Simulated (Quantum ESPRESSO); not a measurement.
**Electronic-structure run, with input and output: TiSi**

- system: TiSi (Cmmm, 2 atoms in the cell)
- method: Kohn-Sham DFT of a periodic cell, PBEsol, GBRV 1.5 PBEsol, no spin polarisation (Quantum ESPRESSO 7.5)

The structure derives from a Materials Project entry.

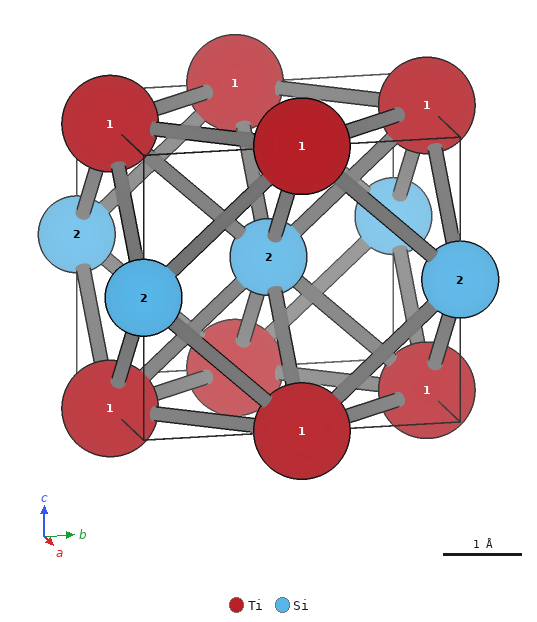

**Figure 1.** The structure as given in the input (ball-and-stick view of the cell 2 times as large as that of the calculation, set on its symmetry axes, seen slightly off an axis; atoms are numbered from 1 in the order of the input). An atom can appear more than once, as a periodic image.

Results in brief

| quantity | value |
| --- | --- |
| outcome | converged |
| space group (tolerance 0.01 Å) | Cmmm (65) |
| electrons treated | 16 |
| free energy | −1752.3620 eV |
| Fermi energy | 13.217 eV |
| gap on the k-point mesh | none (metallic) |
| pressure | −4.35 GPa |
| largest force (length of the vector) | under 0.001 eV/Å |
| hardware | 2 threads of Arm Neoverse V1, 24 GiB of memory available, shared host |
| wall time | 22 s (CPU time 43 s) |
| peak memory | 0.2 GiB |

Notes

Notes on the run: negative rho.

Input
```
&CONTROL
  calculation = 'scf'
  prefix = 'pwscf'
  outdir = './tmp'
  pseudo_dir = './pseudo'
  tprnfor = .true.
  tstress = .true.
  disk_io = 'low'
/
&SYSTEM
  ibrav = 0
  celldm(1) = 8
  nat = 2
  ntyp = 2
  ecutwfc = 45
  ecutrho = 360
  nbnd = 14
  occupations = 'smearing'
  smearing = 'fd'
  degauss = 0.00367493
/
&ELECTRONS
  conv_thr = 4d-10
  electron_maxstep = 120
  mixing_beta = 0.5
/
ATOMIC_SPECIES
Ti    47.8670 ti_pbesol_v1.4.uspp.F.UPF
Si    28.0850 si_pbesol_v1.uspp.F.UPF
CELL_PARAMETERS alat
  0.4290098766963  -0.5002161743668   0.0000000000000
  0.4290098766963   0.5002161743668   0.0000000000000
  0.0000000000000   0.0000000000000   0.8985491820190
ATOMIC_POSITIONS crystal
Ti     0.5000000000    0.5000000000    0.0000000000
Si     0.0000000000    0.0000000000    0.5000000000
K_POINTS automatic
10 10 7 0 0 0
```

File bands.in
```
&CONTROL
  calculation = 'bands'
  prefix = 'pwscf'
  outdir = './tmp'
  pseudo_dir = './pseudo'
  disk_io = 'low'
  verbosity = 'high'
/
&SYSTEM
  ibrav = 0
  celldm(1) = 8
  nat = 2
  ntyp = 2
  ecutwfc = 45
  ecutrho = 360
  nbnd = 14
  occupations = 'smearing'
  smearing = 'fd'
  degauss = 0.00367493
/
&ELECTRONS
  conv_thr = 1d-08
  electron_maxstep = 120
  mixing_beta = 0.5
  diago_full_acc = .true.
  startingwfc = 'random'
/
ATOMIC_SPECIES
Ti    47.8670 ti_pbesol_v1.4.uspp.F.UPF
Si    28.0850 si_pbesol_v1.uspp.F.UPF
CELL_PARAMETERS alat
  0.4290098766963  -0.5002161743668   0.0000000000000
  0.4290098766963   0.5002161743668   0.0000000000000
  0.0000000000000   0.0000000000000   0.8985491820190
ATOMIC_POSITIONS crystal
Ti     0.5000000000    0.5000000000    0.0000000000
Si     0.0000000000    0.0000000000    0.5000000000
K_POINTS crystal
60
 0.0000000000  0.0000000000  0.0000000000 1
 0.0619843472  0.0619843472  0.0000000000 1
 0.1239686944  0.1239686944  0.0000000000 1
 0.1859530416  0.1859530416  0.0000000000 1
 0.2479373888  0.2479373888  0.0000000000 1
 0.3099217360  0.3099217360  0.0000000000 1
 0.3719060831  0.3719060831  0.0000000000 1
 0.4338904303  0.4338904303  0.0000000000 1
 0.3254178228  0.4504178228  0.0000000000 1
 0.2169452152  0.4669452152  0.0000000000 1
 0.1084726076  0.4834726076  0.0000000000 1
 0.0000000000  0.5000000000  0.0000000000 1
 0.0000000000  0.5000000000  0.1666666667 1
 0.0000000000  0.5000000000  0.3333333333 1
 0.0000000000  0.5000000000  0.5000000000 1
 0.1084726076  0.4834726076  0.5000000000 1
 0.2169452152  0.4669452152  0.5000000000 1
 0.3254178228  0.4504178228  0.5000000000 1
 0.4338904303  0.4338904303  0.5000000000 1
 0.3796541265  0.3796541265  0.5000000000 1
 0.3254178228  0.3254178228  0.5000000000 1
 0.2711815190  0.2711815190  0.5000000000 1
 0.2169452152  0.2169452152  0.5000000000 1
 0.1627089114  0.1627089114  0.5000000000 1
 0.1084726076  0.1084726076  0.5000000000 1
 0.0542363038  0.0542363038  0.5000000000 1
 0.0000000000  0.0000000000  0.5000000000 1
 0.0000000000  0.0000000000  0.3750000000 1
 0.0000000000  0.0000000000  0.2500000000 1
 0.0000000000  0.0000000000  0.1250000000 1
 0.0000000000  0.0000000000  0.0000000000 1
-0.0625000000  0.0625000000  0.0000000000 1
-0.1250000000  0.1250000000  0.0000000000 1
-0.1875000000  0.1875000000  0.0000000000 1
-0.2500000000  0.2500000000  0.0000000000 1
-0.3125000000  0.3125000000  0.0000000000 1
-0.3750000000  0.3750000000  0.0000000000 1
-0.4375000000  0.4375000000  0.0000000000 1
-0.5000000000  0.5000000000  0.0000000000 1
-0.4338904303  0.5661095697  0.0000000000 1
-0.4338904303  0.5661095697  0.1250000000 1
-0.4338904303  0.5661095697  0.2500000000 1
-0.4338904303  0.5661095697  0.3750000000 1
-0.4338904303  0.5661095697  0.5000000000 1
-0.5000000000  0.5000000000  0.5000000000 1
-0.5000000000  0.5000000000  0.4000000000 1
-0.5000000000  0.5000000000  0.3000000000 1
-0.5000000000  0.5000000000  0.2000000000 1
-0.5000000000  0.5000000000  0.1000000000 1
-0.5000000000  0.5000000000  0.0000000000 1
 0.0000000000  0.0000000000  0.5000000000 1
-0.0555555556  0.0555555556  0.5000000000 1
-0.1111111111  0.1111111111  0.5000000000 1
-0.1666666667  0.1666666667  0.5000000000 1
-0.2222222222  0.2222222222  0.5000000000 1
-0.2777777778  0.2777777778  0.5000000000 1
-0.3333333333  0.3333333333  0.5000000000 1
-0.3888888889  0.3888888889  0.5000000000 1
-0.4444444444  0.4444444444  0.5000000000 1
-0.5000000000  0.5000000000  0.5000000000 1
```

Launch command:
```bash
OMP_NUM_THREADS=1 mpirun -n 2 pw.x -nk 2 -in pw.in > pw.out
OMP_NUM_THREADS=1 mpirun -n 2 pw.x -nk 2 -in bands.in > bands.out
```

The program's output
```
This program is part of the open-source Quantum ESPRESSO suite
     for quantum simulation of materials; please cite
         "P. Giannozzi et al., J. Phys.:Condens. Matter 21 395502 (2009);
         "P. Giannozzi et al., J. Phys.:Condens. Matter 29 465901 (2017);
         "P. Giannozzi et al., J. Chem. Phys. 152 154105 (2020);
          URL
     in publications or presentations arising from this work. More details at

     Message from routine setup:
     using ibrav=0 with symmetry is DISCOURAGED, use correct ibrav instead

     K-points division:     npool     =       2
     Subspace diagonalization in iterative solution of the eigenvalue problem:
     a serial algorithm will be used

     G-vector sticks info
     --------------------
     sticks:   dense  smooth     PW     G-vecs:    dense   smooth      PW
     Sum         781     399    133                22771     8065    1541

     Using Slab Decomposition

     bravais-lattice index     =            0
     lattice parameter (alat)  =       8.0000  a.u.
     unit-cell volume          =     197.4544 (a.u.)^3
     number of atoms/cell      =            2
     number of atomic types    =            2
     number of electrons       =        16.00
     number of Kohn-Sham states=           14
     kinetic-energy cutoff     =      45.0000  Ry
     charge density cutoff     =     360.0000  Ry
     scf convergence threshold =      4.0E-10
     mixing beta               =       0.5000
     number of iterations used =            8  plain     mixing
     Exchange-correlation= SLA  PW   PSX  PSC
                           (   1   4  10   8   0   0   0)

     celldm(1)=   8.000000  celldm(2)=   0.000000  celldm(3)=   0.000000
     celldm(4)=   0.000000  celldm(5)=   0.000000  celldm(6)=   0.000000

     crystal axes: (cart. coord. in units of alat)
               a(1) = (   0.429010  -0.500216   0.000000 )
               a(2) = (   0.429010   0.500216   0.000000 )
               a(3) = (   0.000000   0.000000   0.898549 )

     reciprocal axes: (cart. coord. in units 2 pi/alat)
               b(1) = (  1.165474 -0.999568  0.000000 )
               b(2) = (  1.165474  0.999568 -0.000000 )
               b(3) = ( -0.000000  0.000000  1.112905 )

     PseudoPot. # 1 for Ti read from file:
     ti_pbesol_v1.4.uspp.F.UPF
     Pseudo is Ultrasoft + core correction, Zval = 12.0
     Generated by new atomic code, or converted to UPF format
     Using radial grid of  851 points,  6 beta functions with:
                l(1) =   0
                l(2) =   0
                l(3) =   1
                l(4) =   1
                l(5) =   2
                l(6) =   2
     Q(r) pseudized with  6 coefficients,  rinner =    1.000   1.000   1.000
                                                       1.000   1.000

     PseudoPot. # 2 for Si read from file:
     si_pbesol_v1.uspp.F.UPF
     Pseudo is Ultrasoft + core correction, Zval =  4.0
     Generated by new atomic code, or converted to UPF format
     Using radial grid of  899 points,  6 beta functions with:
                l(1) =   0
                l(2) =   0
                l(3) =   1
                l(4) =   1
                l(5) =   2
                l(6) =   2
     Q(r) pseudized with  8 coefficients,  rinner =    0.900   0.900   0.900
                                                       0.900   0.900

     atomic species   valence    mass     pseudopotential
     Ti               12.00    47.86700     Ti( 1.00)
     Si                4.00    28.08500     Si( 1.00)

      8 Sym. Ops., with inversion, found

   Cartesian axes

     site n.     atom                  positions (alat units)
         1        Ti     tau(   1) = (   0.4290099   0.0000000   0.0000000  )
         2        Si     tau(   2) = (   0.0000000   0.0000000   0.4492746  )

     number of k points=   124  Fermi-Dirac smearing, width (Ry)=  0.0037

     Number of k-points >= 100: set verbosity='high' to print them.

     Dense  grid:    22771 G-vectors     FFT dimensions: (  32,  32,  45)

     Smooth grid:     8065 G-vectors     FFT dimensions: (  24,  24,  32)

     Check: negative core charge=   -0.000009

     Initial potential from superposition of free atoms

     starting charge      14.9993, renormalised to      16.0000

     negative rho (up, down):  9.307E-04 0.000E+00
     Starting wfcs are   14 randomized atomic wfcs

     Self-consistent Calculation

     iteration #  1     ecut=    45.00 Ry     beta= 0.50
     Davidson diagonalization with overlap
     ethr =  1.00E-02,  avg # of iterations =  3.8

     negative rho (up, down):  9.223E-04 0.000E+00

     total energy              =    -128.67828023 Ry
     estimated scf accuracy    <       0.34549711 Ry

     iteration #  2     ecut=    45.00 Ry     beta= 0.50
     Davidson diagonalization with overlap
     ethr =  2.16E-03,  avg # of iterations =  2.4

     negative rho (up, down):  7.944E-04 0.000E+00

     total energy              =    -128.72599688 Ry
     estimated scf accuracy    <       0.34502313 Ry

     iteration #  3     ecut=    45.00 Ry     beta= 0.50
     Davidson diagonalization with overlap
     ethr =  2.16E-03,  avg # of iterations =  1.4

     negative rho (up, down):  7.301E-04 0.000E+00

     total energy              =    -128.79384256 Ry
     estimated scf accuracy    <       0.01251936 Ry

     iteration #  4     ecut=    45.00 Ry     beta= 0.50
     Davidson diagonalization with overlap
     ethr =  7.82E-05,  avg # of iterations =  2.7

     negative rho (up, down):  6.862E-04 0.000E+00

     total energy              =    -128.79617987 Ry
     estimated scf accuracy    <       0.00019453 Ry

     iteration #  5     ecut=    45.00 Ry     beta= 0.50
     Davidson diagonalization with overlap
     ethr =  1.22E-06,  avg # of iterations =  4.2

     negative rho (up, down):  6.708E-04 0.000E+00

     total energy              =    -128.79622681 Ry
     estimated scf accuracy    <       0.00001402 Ry

     iteration #  6     ecut=    45.00 Ry     beta= 0.50
     Davidson diagonalization with overlap
     ethr =  8.76E-08,  avg # of iterations =  2.3

     negative rho (up, down):  6.692E-04 0.000E+00

     total energy              =    -128.79622880 Ry
     estimated scf accuracy    <       0.00000050 Ry

     iteration #  7     ecut=    45.00 Ry     beta= 0.50
     Davidson diagonalization with overlap
     ethr =  3.12E-09,  avg # of iterations =  2.9

     negative rho (up, down):  6.690E-04 0.000E+00

     total energy              =    -128.79622899 Ry
     estimated scf accuracy    <       0.00000012 Ry

     iteration #  8     ecut=    45.00 Ry     beta= 0.50
     Davidson diagonalization with overlap
     ethr =  7.61E-10,  avg # of iterations =  2.1

     negative rho (up, down):  6.690E-04 0.000E+00

     total energy              =    -128.79622902 Ry
     estimated scf accuracy    <       0.00000002 Ry

     iteration #  9     ecut=    45.00 Ry     beta= 0.50
     Davidson diagonalization with overlap
     ethr =  1.18E-10,  avg # of iterations =  1.6

     negative rho (up, down):  6.690E-04 0.000E+00

     total energy              =    -128.79622902 Ry
     estimated scf accuracy    <          6.5E-10 Ry

     iteration # 10     ecut=    45.00 Ry     beta= 0.50
     Davidson diagonalization with overlap
     ethr =  4.04E-12,  avg # of iterations =  3.0

     negative rho (up, down):  6.690E-04 0.000E+00

     End of self-consistent calculation

     Number of k-points >= 100: set verbosity='high' to print the bands.

     the Fermi energy is    13.2168 ev

!    total energy              =    -128.79622902 Ry
     estimated scf accuracy    <          2.7E-11 Ry
     smearing contrib. (-TS)   =      -0.00064572 Ry
     internal energy E=F+TS    =    -128.79558331 Ry

     The total energy is F=E-TS. E is the sum of the following terms:
     one-electron contribution =     -46.35871779 Ry
     hartree contribution      =      29.95457041 Ry
     xc contribution           =     -22.31609424 Ry
     ewald contribution        =     -90.07534169 Ry

     convergence has been achieved in  10 iterations

     negative rho (up, down):  6.690E-04 0.000E+00

     Forces acting on atoms (cartesian axes, Ry/au):

     atom    1 type  1   force =     0.00000000    0.00000000    0.00000000
     atom    2 type  2   force =     0.00000000    0.00000000    0.00000000

     Total force =     0.000000     Total SCF correction =     0.000000

     Computing stress (Cartesian axis) and pressure

     negative rho (up, down):  6.690E-04 0.000E+00
          total   stress  (Ry/bohr**3)                   (kbar)     P=      -43.49
  -0.00032492   0.00000000   0.00000000          -47.80        0.00        0.00
   0.00000000  -0.00029894   0.00000000            0.00      -43.98        0.00
   0.00000000   0.00000000  -0.00026303            0.00        0.00      -38.69

=------------------------------------------------------------------------------=
   JOB DONE.
=------------------------------------------------------------------------------=
```

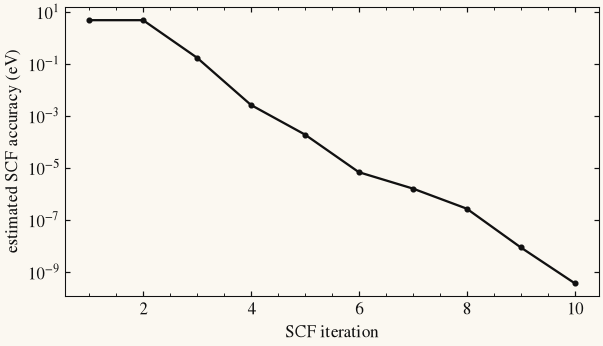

**Figure 2.** Convergence of the self-consistent field: estimated SCF accuracy against the iteration. The field takes 10 iterations in all.
